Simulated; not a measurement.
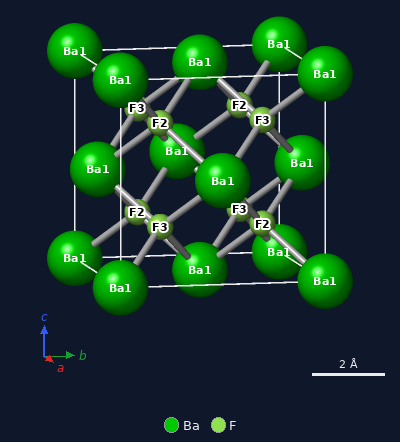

The structure (ball-and-stick view of the cell 4 times as large as that of the calculation, set on its symmetry axes, seen slightly off an axis; atoms are numbered from 1 in the order of the input). Near neighbours in the crystal (not all of them lie inside the picture): Ba has 8 F at 2.54 Å; F has 4 Ba at 2.54 Å.

## Phonon calculation of BaF$_{2}$

The run: phonon calculation of BaF$_{2}$ (Fm-3m, 3 atoms in the cell). Method and program: DFT, r2SCAN, PAW with the program's default frozen-core files, scalar-relativistic; harmonic phonons by finite displacements, no spin polarisation.

The structure derives from an entry of the Crystallography Open Database. It belongs to a series of runs on one base structure; here: zone-centre phonons by PAW under 15 GPa. Figures and captions count atoms from 1; the log counts them from 0 in places.

The input
```yaml
crystal:
  lattice:
    - [2.9305953383, 2.9305953383, 0.0]
    - [-2.9305953383, 2.9305953383, 0.0]
    - [0.0, 2.9305953383, 2.9305953383]
  atoms:
    - { symbol: Ba, position: [0.0, 0.0, 0.0] }
    - { symbol: F, position: [0.25, 0.75, 0.5] }
    - { symbol: F, position: [0.75, 0.25, 0.5] }
kpoints:
  mp_grid: { grid: [6, 6, 6] }
scf:
  occupations: { method: fixed }
hamiltonian:
  xc: r2scan
  pseudopotentials: { kind: paw }
phonons:
  supercell: [1, 1, 1]
```

Run as:
```bash
dft run input.yaml --threads 1 --pin off --max-ram 3072MiB --backend cpu --events-out ev --progress --plain --runs-dir out
```

The program's output
```
Engine: dft, x86_64-unknown-linux-gnu
Pseudopotentials: kind: paw
Pseudopotential: Ba, paw, valence charge 10, recommended cutoff 500 eV (meta_gga), Ba.paw
Pseudopotential: F, paw, valence charge 7, recommended cutoff 500 eV (meta_gga), F.paw
Functional definition: r2SCAN
  parameter k0 = 0.174
  parameter k1 = 0.065
  parameter a1 = 4.9479
  exchange = r2scan_x(k0 = k0, k1 = k1, a1 = a1)
  correlation = r2scan_c
Crystal: 3 atoms, lattice volume = 50.338 Å³
Basis set: ecut = 500 eV, 1243 PW (Γ), exchange–correlation on 256×256×256 points (512 copies of the dense FFT grid, shifted against one another)
Bands: 16, of which v1, the nominal top of the filled ones, is band 12 counted from 1 (11 counted from 0)
Symmetry: 48 space group operations
k-points: 16 of 216
Non-local potential: Ba, projectors of the file, l = 0: 3, l = 1: 2, l = 2: 2, l = 3: 2
Non-local potential: F, projectors of the file, l = 0: 2, l = 1: 2, l = 2: 1
PAW form: soft (Blöchl's): semilocal exchange-correlation on the pseudo side does not see the compensation charge
PAW frozen core: Ba, regenerated for the run's functional (the file was generated under x = pbe(κ = 0.804, μ = 0.2195149727645171), c = pbe(β = 0.06672455060314922))
PAW frozen core: F, regenerated for the run's functional (the file was generated under x = pbe(κ = 0.804, μ = 0.2195149727645171), c = pbe(β = 0.06672455060314922))
PAW one-centre angular grid: Ba, 302 points (default); XC on 160 Gauss nodes
PAW one-centre angular grid: F, 302 points (default); XC on 160 Gauss nodes
Initial density: superposition of atomic densities (neutral atoms: chi_scale 0, normalization atom), corrected by the library's trained network
Initial wavefunctions: pseudopotential atomic-orbital guess
Functional: x = r2scan, c = r2scan; τ floored in thin density (d = 2e-4 eV/Å³)
SCF iter   1: F=—  HF=-7590.251524 eV  |F-HF|=—  |Δ(HF+E_count)|=         —  Δρ=9.58e-3  dr2=4.62e-2  dr2_τ=8.00e-2  ethr=1.77e-3  ⟨swp⟩=4.8  Hψ=1342  notcnv=0  defer=25
preconditioner: auto → none  [insulator: Δε(μ)=8.309 eV  Ē_g=18.710 eV  n_scr=14 (ndim 8)  ℏωp=25.6 eV  f_vac=0.109  ε∞_Penn≈2.9]
SCF iter   2: F=—  HF=-7590.359226 eV  |F-HF|=—  |Δ(HF+E_count)|=   1.08e-1  Δρ=6.12e-3  dr2=6.50e-3  dr2_τ=1.85e-3  ethr=1.92e-4  ⟨swp⟩=3.0  Hψ=646  notcnv=0  defer=28
SCF iter   3: F=—  HF=-7590.357947 eV  |F-HF|=—  |Δ(HF+E_count)|=   1.28e-3  Δρ=1.76e-3  dr2=6.40e-4  dr2_τ=1.58e-4  ethr=2.71e-5  ⟨swp⟩=2.8  Hψ=470  notcnv=0  defer=26
SCF iter   4: F=—  HF=-7590.358092 eV  |F-HF|=—  |Δ(HF+E_count)|=   1.45e-4  Δρ=4.29e-4  dr2=2.52e-5  dr2_τ=7.89e-6  ethr=2.67e-6  ⟨swp⟩=2.9  Hψ=458  notcnv=0  defer=29
SCF iter   5: F=—  HF=-7590.358111 eV  |F-HF|=—  |Δ(HF+E_count)|=   1.91e-5  Δρ=3.82e-5  dr2=3.66e-7  dr2_τ=6.17e-8  ethr=1.05e-7  ⟨swp⟩=2.3  Hψ=431  notcnv=0  defer=24
SCF iter   6: F=—  HF=-7590.358112 eV  |F-HF|=—  |Δ(HF+E_count)|=   1.69e-6  Δρ=2.42e-6  dr2=1.80e-9  dr2_τ=4.27e-10  ethr=1.52e-9  ⟨swp⟩=2.3  Hψ=455  notcnv=0  defer=15
SCF iter   7: F=—  HF=-7590.358112 eV  |F-HF|=—  |Δ(HF+E_count)|=  4.02e-10  Δρ=6.80e-7  dr2=1.82e-10  dr2_τ=1.21e-11  ethr=1.00e-12  ⟨swp⟩=8.5  Hψ=1828  notcnv=0
SCF iter   8: F=-7590.358112 eV  HF=-7590.358112 eV  |F-HF|=3.64e-12  |Δ(HF+E_count)|=  2.73e-11  Δρ=5.87e-8  dr2=1.28e-12  dr2_τ=1.03e-13  ethr=1.00e-12  ⟨swp⟩=4.4  Hψ=884  notcnv=0
SCF 1 converged in 8 iterations: F = -7590.358112 eV  dr2 = 1.28e-12
  greatest PAW one-centre occupation: 0.950 electrons in one spin orbital (limit 2), on the Ba atom at site 0 (counted from 0), in its partial waves of l = 0
Initial density: handed on by an earlier stage of this run
Initial wavefunctions: those handed on with the density
iter 1 solved again at ethr=1.00e-12 eV; its pass at ethr=3.10e-3 eV (dr2=1.42e-12 eV) is discarded
SCF iter   1: F=—  HF=-7590.358112 eV  |F-HF|=—  |Δ(HF+E_count)|=         —  Δρ=5.89e-8  dr2=1.29e-12  dr2_τ=1.03e-13  ethr=1.00e-12  ⟨swp⟩=1.0  Hψ=1152  notcnv=0
preconditioner: auto → none  [insulator: Δε(μ)=8.001 eV  Ē_g=18.495 eV  n_scr=14 (ndim 8)  ℏωp=25.6 eV  f_vac=0.108  ε∞_Penn≈2.9]
SCF iter   2: F=-7590.358112 eV  HF=-7590.358112 eV  |F-HF|=4.55e-12  |Δ(HF+E_count)|=  2.73e-12  Δρ=3.46e-8  dr2=2.11e-13  dr2_τ=6.64e-14  ethr=1.00e-12  ⟨swp⟩=3.8  Hψ=738  notcnv=0
SCF 2 converged in 2 iterations: F = -7590.358112 eV  dr2 = 2.11e-13
Symmetry: 8 space group operations
k-points: 30 of 216 (time reversal used)
iter 1 solved again at ethr=1.01e-8 eV; its pass at ethr=3.10e-3 eV (dr2=2.43e-6 eV) is discarded
SCF iter   1: F=—  HF=-7590.358084 eV  |F-HF|=—  |Δ(HF+E_count)|=         —  Δρ=8.08e-5  dr2=2.05e-6  dr2_τ=2.99e-7  ethr=1.01e-8  ⟨swp⟩=3.1  Hψ=2911  notcnv=0  defer=41
SCF iter   2: F=—  HF=-7590.358088 eV  |F-HF|=—  |Δ(HF+E_count)|=   3.54e-6  Δρ=3.58e-5  dr2=3.29e-7  dr2_τ=1.52e-8  ethr=8.52e-9  ⟨swp⟩=2.1  Hψ=776  notcnv=0  defer=42
SCF iter   3: F=—  HF=-7590.358088 eV  |F-HF|=—  |Δ(HF+E_count)|=   1.68e-7  Δρ=6.52e-6  dr2=8.18e-9  dr2_τ=9.33e-10  ethr=1.37e-9  ⟨swp⟩=2.4  Hψ=755  notcnv=0  defer=42
SCF iter   4: F=—  HF=-7590.358088 eV  |F-HF|=—  |Δ(HF+E_count)|=   1.33e-8  Δρ=8.04e-7  dr2=1.99e-10  dr2_τ=2.18e-11  ethr=3.41e-11  ⟨swp⟩=2.4  Hψ=788  notcnv=0  defer=42
SCF iter   5: F=—  HF=-7590.358088 eV  |F-HF|=—  |Δ(HF+E_count)|=  2.65e-10  Δρ=5.09e-7  dr2=7.86e-11  dr2_τ=6.81e-12  ethr=1.00e-12  ⟨swp⟩=2.0  Hψ=818  notcnv=0  defer=42
SCF iter   6: F=-7590.358088 eV  HF=-7590.358088 eV  |F-HF|=4.55e-12  |Δ(HF+E_count)|=  1.82e-11  Δρ=1.02e-7  dr2=1.83e-12  dr2_τ=5.47e-13  ethr=1.00e-12  ⟨swp⟩=4.2  Hψ=2426  notcnv=0
SCF 3 converged in 6 iterations: F = -7590.358088 eV  dr2 = 1.83e-12
Symmetry: 4 space group operations
k-points: 46 of 216 (time reversal used)
iter 1 solved again at ethr=3.98e-9 eV; its pass at ethr=3.10e-3 eV (dr2=9.55e-7 eV) is discarded
SCF iter   1: F=—  HF=-7590.358093 eV  |F-HF|=—  |Δ(HF+E_count)|=         —  Δρ=5.89e-5  dr2=1.00e-6  dr2_τ=1.67e-7  ethr=3.98e-9  ⟨swp⟩=3.0  Hψ=4167  notcnv=0  defer=55
SCF iter   2: F=—  HF=-7590.358095 eV  |F-HF|=—  |Δ(HF+E_count)|=   2.14e-6  Δρ=2.65e-5  dr2=1.52e-7  dr2_τ=9.19e-9  ethr=3.98e-9  ⟨swp⟩=2.0  Hψ=1154  notcnv=0  defer=59
SCF iter   3: F=—  HF=-7590.358096 eV  |F-HF|=—  |Δ(HF+E_count)|=   8.80e-8  Δρ=4.33e-6  dr2=4.08e-9  dr2_τ=7.81e-10  ethr=6.31e-10  ⟨swp⟩=2.5  Hψ=1219  notcnv=0  defer=59
SCF iter   4: F=—  HF=-7590.358096 eV  |F-HF|=—  |Δ(HF+E_count)|=   6.99e-9  Δρ=8.33e-7  dr2=1.67e-10  dr2_τ=1.90e-11  ethr=1.70e-11  ⟨swp⟩=2.5  Hψ=1208  notcnv=0  defer=59
SCF iter   5: F=—  HF=-7590.358096 eV  |F-HF|=—  |Δ(HF+E_count)|=  3.04e-10  Δρ=3.91e-7  dr2=4.86e-11  dr2_τ=4.07e-12  ethr=1.00e-12  ⟨swp⟩=2.0  Hψ=1240  notcnv=0  defer=59
SCF iter   6: F=-7590.358096 eV  HF=-7590.358096 eV  |F-HF|=9.09e-13  |Δ(HF+E_count)|=  1.55e-11  Δρ=8.37e-8  dr2=1.71e-12  dr2_τ=3.09e-13  ethr=1.00e-12  ⟨swp⟩=4.3  Hψ=3572  notcnv=0
SCF 4 converged in 6 iterations: F = -7590.358096 eV  dr2 = 1.71e-12
SCF converged after 2 iterations
Free energy (F): -7590.358112 eV
Harris-Foulkes:  -7590.358112 eV  (|F-HF|=4.55e-12)
Internal energy: -7590.358112 eV  (E = F + TS)
E sigma→0 (E₀):  -7590.358112 eV
Fermi energy:    4.355752 eV
--- Per-component energies (eV) ---
  E_band       = -78.119802
  E_kinetic    = 593.890226
  E_local      = -1434.156202  (includes V_loc(G=0)·N_el)
  E_nonlocal   = 202.064281
  E_hartree    = 548.137063
  E_xc         = -319.955614
  E_vxc        = -385.805213  (∫ρ·V_xc dr)
  E_paw        = -5658.203178  (= ΣΔE_a)
  E_vpaw       = -174.650573  (= ΣTr[D̂ρ^β])
  E_aug_tail   = 0.002010  (compensation charges beyond the density's cutoff)
  E_vtau       = 24.261555  (kinetic-family band-sum trace: ∫τ·v_τ [+ j·A + Jᵃ·Aᵃ] dr)
  E_ewald      = -1522.144331
  E_core_change = 0.007633  (= ΣΔE_core)
  E_smearing   = -0.000000  (= −TS)
  E_closure    = 0.000000  (closes the sum)
  Σ components = -7590.358112   (vs F -7590.358112, Δ=0.00e0)
--- Forces (eV/Å), atoms counted from 1 ---
  atom   1  Ba    -0.00000000     0.00000000     0.00000000
  atom   2  F      0.00000000     0.00000000    -0.00000000
  atom   3  F      0.00000000     0.00000000     0.00000000
  max |Σ_I F_I| component: 2.54e-17 eV/Å
--- Band table (eV; the first three rows and the last of 16) ---
  k-point 0: bands = ["-19.1019", "-16.0860", "-15.3381", "-2.8960", "-2.8960", "-2.8960", "2.2709", "2.2709", "2.2709", "4.1254", "4.1254", "4.1254", "12.4848", "14.9437", "14.9437", "18.1439"]
  k-point 1: bands = ["-18.9179", "-16.1325", "-15.5761", "-3.1196", "-3.1196", "-2.8137", "2.5941", "2.5941", "2.6414", "3.6257", "4.2170", "4.2170", "13.2408", "14.7043", "15.2593", "17.3780"]
  k-point 2: bands = ["-18.4442", "-16.2234", "-16.1556", "-3.5076", "-3.5076", "-2.6291", "2.7672", "3.2654", "3.2654", "3.4664", "4.3091", "4.3091", "12.8445", "15.9255", "16.1094", "16.8187"]
  k-point 15: bands = ["-18.1826", "-16.4298", "-16.2903", "-3.6075", "-3.1455", "-3.1429", "2.9225", "3.3864", "3.5146", "3.9101", "4.1106", "4.1918", "12.8459", "15.4533", "16.0773", "16.4332"]
--- Phonons: 2 displaced members + reference (amplitude 0.0025 Å, Σ member SCF iterations 12) ---
  symmetry images taken by strict's conditions (phonons.symmetry_images: auto; settled by no image being taken that strict refuses)
  ASR residual: 2.946e-4 → 0.000e0 eV/Å²; symmetrization residual: 1.429e-4 eV/Å²
  largest component of a force at the reference: 1.5e-17 eV/Å
  ASR residual per site (eV/Å²): 2.95e-4 2.37e-4 2.37e-4
  Γ frequencies (cm⁻¹): 0.00 0.00 0.00 268.21 268.21 268.21 315.04 315.04 315.04
  density of states and harmonic sums: on the 18×18×21 q-mesh, interpolated from the force constants of a 1×1×1 supercell (no non-analytic term)
  largest difference from the sums on the solved wave vectors: F 5.05e-1 eV, S 7.63e-4 and C_V 2.58e-4 eV/K
  zero-point energy: 0.124820 eV/cell   skipped modes (ω ≤ 0): 3   left out of the sums: 4.90e-5 of the cell's modes: C_V's classical limit lies that fraction below 3 k_B per atom; for a crystal, a wire or a layer, F and S can be off by more, and a phonons.interpolated_qmesh denser along its periods is the remedy for the sampling
```

Summary

- outcome: converged
- space group (tolerance 0.01 Å): Fm-3m (225)
- electrons treated: 24
- free energy: −7590.3581 eV
- Fermi energy: 4.356 eV
- gap on the k-point mesh: 8.00 eV
- largest force (length of the vector): under 0.001 eV/Å
- hardware: 1 thread of Intel Xeon (Granite Rapids), 64 GiB of memory available, shared host
- wall time: 33 s
- peak memory: 1.4 GiB
